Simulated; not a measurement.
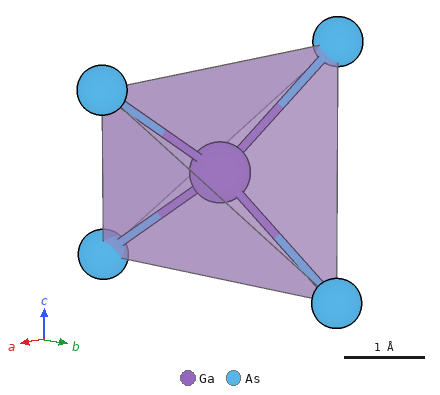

Coordination of Ga in InGaAs₂ (P-4m2). Shape measures S are computed against regular polyhedra or, for capped shapes, the nearer of the equal-edge and equal-bond forms. Origin: the geometry relaxed with DFT PBE+D3(BJ), scalar-relativistic, plane waves, PAW.

Question: What geometry does the central atom have?

Answer: GaAs4: a slightly distorted tetrahedron (coordination number 4, S = 0.12; next best see-saw, S = 8.5).

Question: Does the central atom sit at the centroid of its ligands?

Answer: Yes, to within 0.01 Å; the site symmetry is -4m2.

Question: How long are the bonds?

Answer: 4 × Ga–As 2.49 Å. The next neighbour, not counted, lies at 4.16 Å.

A run of the PBE+D3(BJ) cell relaxation behind this (4 atoms in its input) took 51 s of wall time on one thread of AMD EPYC 9R45 (Zen 5), with a peak memory of 0.62 GiB. The host was shared, and the program was a development build.
